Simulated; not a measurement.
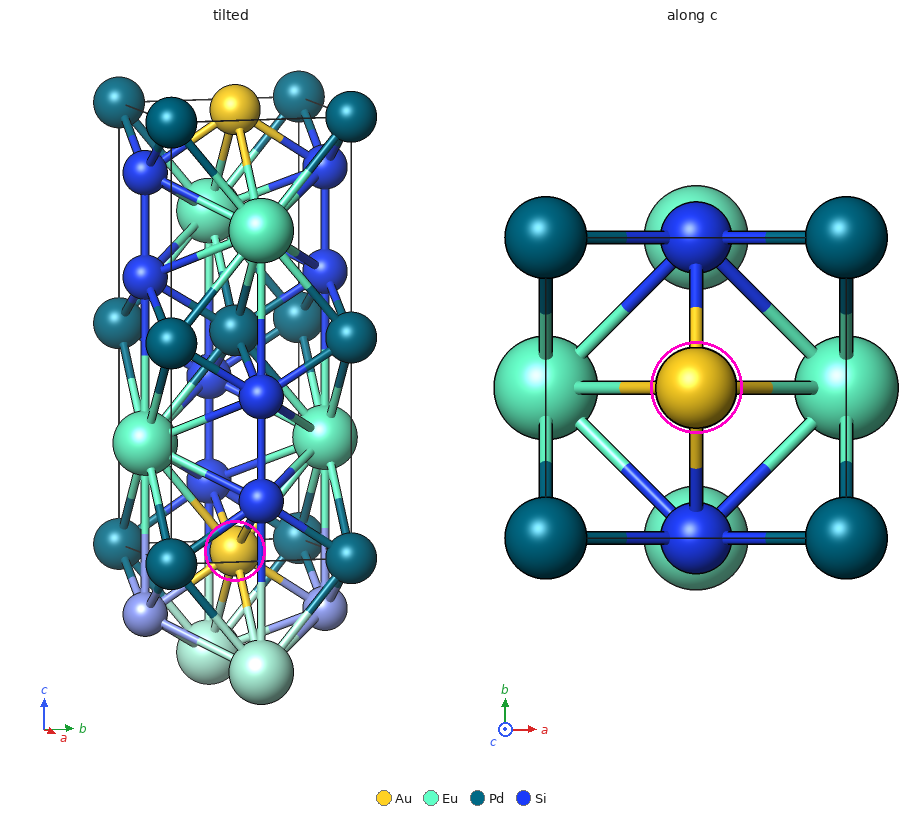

Shown here is a ball-and-stick view of the crystal, taken slightly off an axis and along the c axis. Lines trace the edges of the conventional unit cell. The neighbours of the ringed atom that lie outside the box are added in fainter colours.

Question: What is the formula unit?

Answer: Eu₂Si₄Pd₃Au. The cell holds 2 Eu, 4 Si, 3 Pd, 1 Au, counting shared atoms by their share.

Question: What are the crystal system and the lattice centring?

Answer: Primitive tetragonal.

Question: Space group?

Answer: P-4m2 (No. 115).

Question: What is the topology of the bonding, in broad terms?

Answer: The bonds build a three-dimensional framework.

Origin of the cell: a structure listed in the Materials Project, with elements exchanged, so it need not be a known form of the compound. Earlier steps of the study, as a rule a relaxation of our own, may have changed the cell and positions, so they can lie some per cent off the listed ones. The program was used for an electronic-structure calculation on it.

The PBEsol single point behind this (20 atoms in its input) took 61 s of wall time on 8 threads of Arm Neoverse V1, with a peak memory of 2.8 GiB. The host was shared, so the time is rough. The program was a development build.
